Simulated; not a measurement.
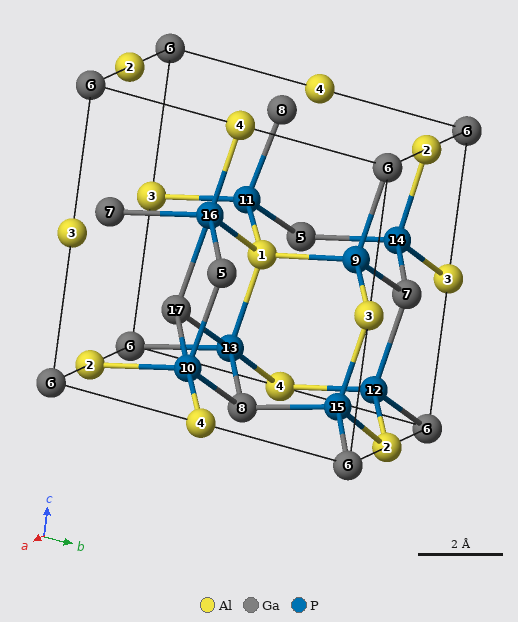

Fig. 1: The input geometry (ball-and-stick view of the cell of the calculation, seen slightly off an axis; atoms are numbered from 1 in the order of the input). Near neighbours in the crystal (not all of them lie inside the picture): Al has 4 P at 2.32 to 2.42 Å; Ga has 4 P at 2.36 to 2.47 Å; P has 2 Al at 2.34 to 2.36 Å and 2 Ga at 2.36 Å; P has 2 Al at 2.32 to 2.42 Å and 3 Ga at 2.45 to 2.47 Å.

# Nudged elastic band, with input and output: Al₄Ga₅P₈ (part 1 of 3)

System: Al₄Ga₅P₈ (defect cell, 17 atoms in the cell).
Method: DFT PBE, scalar-relativistic, plane waves, PAW, no spin polarisation.

The structure derives from a Materials Project entry. It belongs to a series of runs on one base structure; here: climbing-image band for the jump of Ga by 3.89 A. Figures and captions count atoms from 1; the log counts them from 0 in places.

Input:
```yaml
crystal:
  lattice:
    - [3.8960751457, 3.8960751457, 5.5019999399]
    - [3.8960751457, -3.8960751457, -5.5019999399]
    - [-3.8960751457, 3.8960751457, -5.5019999399]
  atoms:
    - { symbol: Al, position: [0.4999334943, 0.5057167653, 0.5059418729] }
    - { symbol: Al, position: [0.5000175844, -0.0058150719, -0.0059151532] }
    - { symbol: Al, position: [-0.0001764028, -8.46201e-05, 0.4999755587] }
    - { symbol: Al, position: [0.0002457893, 0.5000846201, 2.44413e-05] }
    - { symbol: Ga, position: [0.014556342, 0.5073404018, 0.5072368735] }
    - { symbol: Ga, position: [-0.0145220719, -0.0073164728, -0.0072233179] }
    - { symbol: Ga, position: [0.5000509511, -0.0073848931, 0.5074044587] }
    - { symbol: Ga, position: [0.4999824156, 0.5073469915, -0.0075222407] }
    - { symbol: P, position: [0.7513550946, 0.8736551544, 0.622456529] }
    - { symbol: P, position: [0.7544961951, 0.3742086937, 0.119419011] }
    - { symbol: P, position: [0.248380996, 0.3708637182, 0.6222850404] }
    - { symbol: P, position: [0.2456533286, 0.8653126822, 0.1198485992] }
    - { symbol: P, position: [0.2457367147, 0.3803248627, 0.1258298161] }
    - { symbol: P, position: [0.2485468971, 0.8776375478, 0.626165187] }
    - { symbol: P, position: [0.7513849218, 0.8775789178, 0.1290159944] }
    - { symbol: P, position: [0.7544490575, 0.3802995101, 0.6348900833] }
    - { symbol: Ga, position: [0.5005396105, 0.2502059711, 0.2501603924] }
basis:
  ecutwfc: 420
  xc_grid: 2
kpoints:
  mp_grid: { grid: [3, 3, 3], shift: [0.0, 0.0, 0.0] }
hamiltonian:
  xc: pbe
scf:
  occupations: { method: gaussian, width: 0.02 }
output:
  forces: true
neb:
  images: 5
  f_tol: 0.05
  max_iterations: 70
  order_check: false
  final_atoms:
    - { symbol: Al, position: [0.4999398212, 0.5001611692, 0.4999153799] }
    - { symbol: Al, position: [0.5000601788, -9.17827e-05, 8.46201e-05] }
    - { symbol: Al, position: [0.0002251076, -0.0057832709, 0.4942832347] }
    - { symbol: Al, position: [-0.0001000813, 0.5058326563, 0.0058150719] }
    - { symbol: Ga, position: [-0.0001035283, 0.5072159402, 0.4926595982] }
    - { symbol: Ga, position: [9.31548e-05, -0.0072055991, 0.0073164728] }
    - { symbol: Ga, position: [0.4851307678, -0.007364576, 0.4926530085] }
    - { symbol: Ga, position: [0.5147893519, 0.5074358443, 0.0073848931] }
    - { symbol: P, position: [0.7455049534, 0.8654118521, 0.6196751373] }
    - { symbol: P, position: [0.7485276393, 0.3709093493, 0.1223624522] }
    - { symbol: P, position: [0.2545905732, 0.3741495474, 0.6197004899] }
    - { symbol: P, position: [0.2514370766, 0.873806004, 0.1224210822] }
    - { symbol: P, position: [0.254535917, 0.3803406464, 0.1346873178] }
    - { symbol: P, position: [0.2514213222, 0.8775172778, 0.6291362818] }
    - { symbol: P, position: [0.7488013746, 0.8776999402, 0.1263448456] }
    - { symbol: P, position: [0.7452103172, 0.3802875014, 0.6257913063] }
    - { symbol: Ga, position: [0.9999544213, 0.2503336394, 0.7497940289] }
```

Run on 4 threads of Arm Neoverse V1, 24 GiB of memory available, shared host.

Command:
```bash
dft run input.yaml --threads 4 --pin off --max-ram 8192MiB --backend cpu --events-out ev --progress --plain --runs-dir out
```

Log:
```
Warning: neb: disabling space-group detection — the band's intermediate images generally break the endpoint symmetry, so no spatial operation reduces the k-mesh or symmetrises the density, except that a semilocal band can use its path's symmetry ahead of convergence; time reversal is kept, so that k and −k are solved as one point where they differ and the mesh holds both, and exact exchange and, on two spinor components, a DFT+U term hold to it where the run has them: on two components no moment then forms, and a state that bears one, which a typed moment (crystal.atoms[].spin; refused beside efield: under a hybrid functional) reaches, can lie lower, under hf by electronvolts; crystal.symmetry.detect: false (a key that needs symmetry detection or time reversal refuses this as the deck is read) with time_reversal: false beside it drops time reversal too
Engine: dft, aarch64-unknown-linux-gnu
Pseudopotentials: kind: paw
Pseudopotential: Al, paw, valence charge 3, recommended cutoff 420 eV (normal), Al.paw
Pseudopotential: Ga, paw, valence charge 13, recommended cutoff 420 eV (normal), Ga.paw
Pseudopotential: P, paw, valence charge 5, recommended cutoff 420 eV (normal), P.paw
Functional definition: PBE
  parameter kappa = 0.804
  parameter beta = 0.06672455060314922
  exchange = pbe_x(kappa = kappa, mu = beta*pi^2/3)
  correlation = pbe_c(beta = beta)
parallel-image band execution: 4 concurrent image workers
NEB image 0
Crystal: 17 atoms, lattice volume = 334.068 Å³
Basis set: ecut = 420 eV, 6463 PW (Γ), exchange–correlation on 108×108×108 points (8 copies of the dense FFT grid, shifted against one another)
Bands: 76, of which v1, the nominal top of the filled ones, is band 59 counted from 1 (58 counted from 0)
Symmetry: 1 space group operations
k-points: 14 of 27 (time reversal used)
Non-local potential: Al, projectors of the file, l = 0: 2, l = 1: 2, l = 2: 1
Non-local potential: Ga, projectors of the file, l = 0: 2, l = 1: 2, l = 2: 3, l = 3: 1
Non-local potential: P, projectors of the file, l = 0: 2, l = 1: 2, l = 2: 2
PAW form: soft (Blöchl's): semilocal exchange-correlation on the pseudo side does not see the compensation charge
PAW one-centre angular grid: Al, 110 points (default); XC on 64 Gauss nodes
PAW one-centre angular grid: Ga, 590 points (default); XC on 64 Gauss nodes
PAW one-centre angular grid: P, 110 points (default); XC on 64 Gauss nodes
Initial density: superposition of atomic densities (neutral atoms: chi_scale 0, normalization atom), corrected by the library's trained network
Initial wavefunctions: pseudopotential atomic-orbital guess
Functional: x = pbe(κ = 0.804, μ = 0.2195149727645171), c = pbe(β = 0.06672455060314922)
SCF iter   1: F=—  HF=-27115.231491 eV  |F-HF|=—  |Δ(HF+E_count)|=         —  Δρ=2.99e-3  dr2=9.58e-2  ethr=1.77e-3  ⟨swp⟩=8.4  Hψ=5026  notcnv=0  defer=12
preconditioner: auto → Resta (q_TF=auto, 2.291 Å⁻¹)  ε∞=4.1  [insulator: Δε(μ)=0.051 eV  Ē_g=12.484 eV  σ=0.020 eV  W_gap=0.91  n_scr=64 (ndim 8)  ℏωp=22.0 eV  f_vac=0.000  D(μ)=5.46/eV (n_scr^D=26)  ε∞_Penn≈4.1]
SCF iter   2: F=—  HF=-27115.198075 eV  |F-HF|=—  |Δ(HF+E_count)|=   3.34e-2  Δρ=1.65e-3  dr2=1.94e-2  ethr=8.18e-5  ⟨swp⟩=2.8  Hψ=1683  notcnv=0  defer=157
SCF iter   3: F=—  HF=-27115.194342 eV  |F-HF|=—  |Δ(HF+E_count)|=   3.73e-3  Δρ=6.55e-4  dr2=2.11e-3  ethr=1.66e-5  ⟨swp⟩=2.2  Hψ=1817  notcnv=0  defer=157
SCF iter   4: F=—  HF=-27115.193749 eV  |F-HF|=—  |Δ(HF+E_count)|=   5.94e-4  Δρ=2.95e-4  dr2=4.97e-4  ethr=1.81e-6  ⟨swp⟩=2.0  Hψ=1777  notcnv=0  defer=157
SCF iter   5: F=—  HF=-27115.193704 eV  |F-HF|=—  |Δ(HF+E_count)|=   4.47e-5  Δρ=1.23e-4  dr2=5.98e-5  ethr=4.25e-7  ⟨swp⟩=2.0  Hψ=1729  notcnv=0  defer=157
SCF iter   6: F=—  HF=-27115.193707 eV  |F-HF|=—  |Δ(HF+E_count)|=   3.24e-6  Δρ=2.29e-5  dr2=2.89e-6  ethr=5.11e-8  ⟨swp⟩=2.0  Hψ=1462  notcnv=0  defer=157
SCF iter   7: F=—  HF=-27115.193710 eV  |F-HF|=—  |Δ(HF+E_count)|=   2.54e-6  Δρ=8.35e-6  dr2=3.83e-7  ethr=2.47e-9  ⟨swp⟩=3.0  Hψ=1767  notcnv=0  defer=157
SCF iter   8: F=—  HF=-27115.193710 eV  |F-HF|=—  |Δ(HF+E_count)|=   2.25e-7  Δρ=6.72e-6  dr2=1.06e-7  ethr=8.55e-11  ⟨swp⟩=5.1  Hψ=3904  notcnv=0
SCF iter   9: F=-27115.193710 eV  HF=-27115.193710 eV  |F-HF|=5.95e-9  |Δ(HF+E_count)|=   3.83e-8  Δρ=1.14e-6  dr2=7.17e-9  ethr=8.55e-11  ⟨swp⟩=5.0  Hψ=3577  notcnv=0
SCF 1 converged in 9 iterations: F = -27115.193710 eV  dr2 = 7.17e-9
  greatest PAW one-centre occupation: 0.995 electrons in one spin orbital (limit 2), on the Ga atom at site 16 (counted from 0), in its partial waves of l = 2
NSCF: frozen V_eff on 14 k-points
NEB image 6
SCF iter   1: F=—  HF=-27115.231368 eV  |F-HF|=—  |Δ(HF+E_count)|=         —  Δρ=3.00e-3  dr2=9.60e-2  ethr=1.77e-3  ⟨swp⟩=8.4  Hψ=5019  notcnv=0  defer=15
preconditioner: auto → Resta (q_TF=auto, 2.291 Å⁻¹)  ε∞=4.1  [insulator: Δε(μ)=0.051 eV  Ē_g=12.484 eV  σ=0.020 eV  W_gap=0.91  n_scr=64 (ndim 8)  ℏωp=22.0 eV  f_vac=0.000  D(μ)=5.45/eV (n_scr^D=26)  ε∞_Penn≈4.1]
SCF iter   2: F=—  HF=-27115.198064 eV  |F-HF|=—  |Δ(HF+E_count)|=   3.33e-2  Δρ=1.65e-3  dr2=1.93e-2  ethr=8.20e-5  ⟨swp⟩=2.7  Hψ=1672  notcnv=0  defer=157
SCF iter   3: F=—  HF=-27115.194337 eV  |F-HF|=—  |Δ(HF+E_count)|=   3.73e-3  Δρ=6.52e-4  dr2=2.11e-3  ethr=1.65e-5  ⟨swp⟩=2.4  Hψ=1819  notcnv=0  defer=157
SCF iter   4: F=—  HF=-27115.193759 eV  |F-HF|=—  |Δ(HF+E_count)|=   5.78e-4  Δρ=2.95e-4  dr2=4.97e-4  ethr=1.81e-6  ⟨swp⟩=2.0  Hψ=1781  notcnv=0  defer=157
SCF iter   5: F=—  HF=-27115.193711 eV  |F-HF|=—  |Δ(HF+E_count)|=   4.76e-5  Δρ=1.23e-4  dr2=5.96e-5  ethr=4.24e-7  ⟨swp⟩=2.0  Hψ=1729  notcnv=0  defer=157
SCF iter   6: F=—  HF=-27115.193707 eV  |F-HF|=—  |Δ(HF+E_count)|=   4.24e-6  Δρ=2.28e-5  dr2=2.79e-6  ethr=5.10e-8  ⟨swp⟩=2.0  Hψ=1438  notcnv=0  defer=157
SCF iter   7: F=—  HF=-27115.193710 eV  |F-HF|=—  |Δ(HF+E_count)|=   2.54e-6  Δρ=8.30e-6  dr2=3.81e-7  ethr=2.39e-9  ⟨swp⟩=3.0  Hψ=1793  notcnv=0  defer=157
SCF iter   8: F=—  HF=-27115.193710 eV  |F-HF|=—  |Δ(HF+E_count)|=   2.18e-7  Δρ=6.74e-6  dr2=1.06e-7  ethr=8.55e-11  ⟨swp⟩=5.0  Hψ=3903  notcnv=0
SCF iter   9: F=-27115.193710 eV  HF=-27115.193710 eV  |F-HF|=5.84e-9  |Δ(HF+E_count)|=   3.89e-8  Δρ=1.14e-6  dr2=7.22e-9  ethr=8.55e-11  ⟨swp⟩=5.0  Hψ=3577  notcnv=0
SCF 2 converged in 9 iterations: F = -27115.193710 eV  dr2 = 7.22e-9
[... from here on the iterations of each SCF are left out, up to the last one ...]
NSCF: frozen V_eff on 14 k-points
NEB end point (image 0): max|allowed force component| = 5.221e-3 eV/Å (the criterion of neb.relax_end_points is 1.000e-2)
NEB end point (image 6): max|allowed force component| = 5.220e-3 eV/Å (the criterion of neb.relax_end_points is 1.000e-2)
NEB image 1
preconditioner: auto → Resta (q_TF=auto, 2.291 Å⁻¹)  ε∞=4.1  [insulator: Δε(μ)=0.051 eV  Ē_g=12.564 eV  σ=0.020 eV  W_gap=0.87  n_scr=64 (ndim 8)  ℏωp=22.0 eV  f_vac=0.000  D(μ)=4.83/eV (n_scr^D=26)  ε∞_Penn≈4.1]
SCF 3 converged in 9 iterations: F = -27113.360386 eV  dr2 = 1.82e-8
NEB image 2
preconditioner: auto → Resta (q_TF=auto, 2.291 Å⁻¹)  ε∞=3.9  [insulator: Δε(μ)=0.103 eV  Ē_g=12.800 eV  σ=0.020 eV  W_gap=0.75  n_scr=64 (ndim 8)  ℏωp=22.0 eV  f_vac=0.000  D(μ)=3.42/eV (n_scr^D=14)  ε∞_Penn≈3.9]
SCF 4 converged in 9 iterations: F = -27105.460010 eV  dr2 = 3.31e-8
NEB image 3
preconditioner: auto → Resta (q_TF=auto, 2.291 Å⁻¹)  ε∞=3.9  [insulator: Δε(μ)=0.059 eV  Ē_g=12.987 eV  σ=0.020 eV  W_gap=0.62  n_scr=64 (ndim 8)  ℏωp=22.0 eV  f_vac=0.000  D(μ)=7.95/eV (n_scr^D=58)  ε∞_Penn≈3.9]
preconditioner: auto → Kerker (q_TF=auto, 2.291 Å⁻¹)  [metal: Δε(μ)=0.020 eV  Ē_g=12.944 eV  σ=0.020 eV  W_gap=0.47  n_scr=64 (ndim 8)  ℏωp=22.0 eV  f_vac=0.000  D(μ)=9.16/eV (n_scr^D=58)]
SCF 5 converged in 10 iterations: F = -27098.199417 eV  dr2 = 7.19e-8
NEB image 4
preconditioner: auto → Resta (q_TF=auto, 2.291 Å⁻¹)  ε∞=3.9  [insulator: Δε(μ)=0.102 eV  Ē_g=12.800 eV  σ=0.020 eV  W_gap=0.75  n_scr=64 (ndim 8)  ℏωp=22.0 eV  f_vac=0.000  D(μ)=3.43/eV (n_scr^D=14)  ε∞_Penn≈3.9]
SCF 6 converged in 9 iterations: F = -27105.455609 eV  dr2 = 3.24e-8
NEB image 5
preconditioner: auto → Resta (q_TF=auto, 2.291 Å⁻¹)  ε∞=4.1  [insulator: Δε(μ)=0.051 eV  Ē_g=12.564 eV  σ=0.020 eV  W_gap=0.87  n_scr=64 (ndim 8)  ℏωp=22.0 eV  f_vac=0.000  D(μ)=4.86/eV (n_scr^D=26)  ε∞_Penn≈4.1]
SCF 7 converged in 9 iterations: F = -27113.358896 eV  dr2 = 1.88e-8
NEB iter   1: max|band force component| = 5.708e1 eV/Å  barrier→ = 16.9943 eV  barrier← = 16.9943 eV  Δτ_max = 0.2000 Å  (64 SCF iters)
NEB image 1
Initial density: handed on by an earlier stage of this run
Initial wavefunctions: those handed on with the density
preconditioner: auto → Resta (q_TF=auto, 2.291 Å⁻¹)  ε∞=4.1  [insulator: Δε(μ)=0.081 eV  Ē_g=12.522 eV  σ=0.020 eV  W_gap=0.56  n_scr=64 (ndim 8)  ℏωp=22.0 eV  f_vac=0.000  D(μ)=12.25/eV (n_scr^D=112)  ε∞_Penn≈4.1]
preconditioner: auto → Kerker (q_TF=auto, 2.291 Å⁻¹)  [metal: Δε(μ)=0.004 eV  Ē_g=12.517 eV  σ=0.020 eV  W_gap=0.12  n_scr=64 (ndim 8)  ℏωp=22.0 eV  f_vac=0.000  D(μ)=12.11/eV (n_scr^D=112)]
SCF 8 converged in 10 iterations: F = -27114.636852 eV  dr2 = 8.93e-9
NEB image 2
preconditioner: auto → Resta (q_TF=auto, 2.291 Å⁻¹)  ε∞=4.0  [insulator: Δε(μ)=0.060 eV  Ē_g=12.654 eV  σ=0.020 eV  W_gap=0.91  n_scr=64 (ndim 8)  ℏωp=22.0 eV  f_vac=0.000  D(μ)=4.97/eV (n_scr^D=26)  ε∞_Penn≈4.0]
SCF 9 converged in 9 iterations: F = -27112.931480 eV  dr2 = 3.43e-8
NEB image 3
preconditioner: auto → Resta (q_TF=auto, 2.291 Å⁻¹)  ε∞=4.0  [insulator: Δε(μ)=0.046 eV  Ē_g=12.714 eV  σ=0.020 eV  W_gap=0.74  n_scr=64 (ndim 8)  ℏωp=22.0 eV  f_vac=0.000  D(μ)=11.19/eV (n_scr^D=64)  ε∞_Penn≈4.0]
SCF 10 converged in 9 iterations: F = -27111.740800 eV  dr2 = 5.86e-8
NEB image 4
preconditioner: auto → Resta (q_TF=auto, 2.291 Å⁻¹)  ε∞=4.0  [insulator: Δε(μ)=0.060 eV  Ē_g=12.653 eV  σ=0.020 eV  W_gap=0.90  n_scr=64 (ndim 8)  ℏωp=22.0 eV  f_vac=0.000  D(μ)=4.96/eV (n_scr^D=26)  ε∞_Penn≈4.0]
SCF 11 converged in 9 iterations: F = -27112.930062 eV  dr2 = 3.42e-8
```
